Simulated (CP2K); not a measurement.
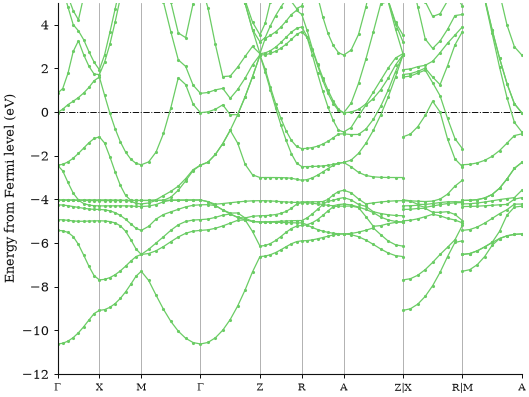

Band structure. Energies are counted from the Fermi level.

Which Bravais lattice do the labels of the path belong to?

Answer. A primitive tetragonal lattice: the path Γ–X–M–Γ–Z–R–A–Z|X–R|M–A runs through the special points of its Brillouin zone.

System: CuAl2, space group P4/mmm (No. 123), 3 atoms in the cell.

```cif
data_structure
_symmetry_space_group_name_H-M 'P4/mmm'
_symmetry_Int_Tables_number 123
_cell_length_a 4.1052
_cell_length_b 4.1052
_cell_length_c 2.8913
_cell_angle_alpha 90.000
_cell_angle_beta 90.000
_cell_angle_gamma 90.000
_cell_volume 48.73
loop_
_atom_site_label
_atom_site_type_symbol
_atom_site_symmetry_multiplicity
_atom_site_Wyckoff_symbol
_atom_site_fract_x
_atom_site_fract_y
_atom_site_fract_z
_atom_site_occupancy
Cu1 Cu 1 a 0.00000 0.00000 0.00000 1
Al1 Al 2 e 0.00000 0.50000 0.50000 1
```

Computed with CP2K 2026.2: PBEsol, POTENTIAL_UZH Cu GTH-PBE-q11, Al GTH-PBE-q3; TZVP-MOLOPT-PBE-GTH basis, no spin polarisation, no spin-orbit coupling, 7×7×9 k mesh, Fermi-Dirac smearing of 0.05 eV.

Does this material conduct, going by its bands?

Answer. A metal: bands cross the Fermi level along this path.

Which levels at Z lie nearest to the Fermi level?

Answer. At Z the nearest levels lie 3.00 eV below and 2.60 eV above the Fermi level.

The potentials were made for another functional. The basis of atomic orbitals isn't converged, which shifts gaps and empty levels. The k mesh is thin for a metal, so its Fermi level is uncertain. The cell comes from a database of computed structures, and whether it is the stable form of this composition wasn't checked. Bands are joined in order of energy, so crossings between the computed points show as kinks or gaps.

The PBEsol band structure behind this (3 atoms in its input) took 2.1 min of wall time on one thread of Arm Neoverse N1. The command was `OMP_NUM_THREADS=1 cp2k.psmp -i al2cu_bands.inp -o al2cu_bands.out`. The host was shared, so the time is rough.
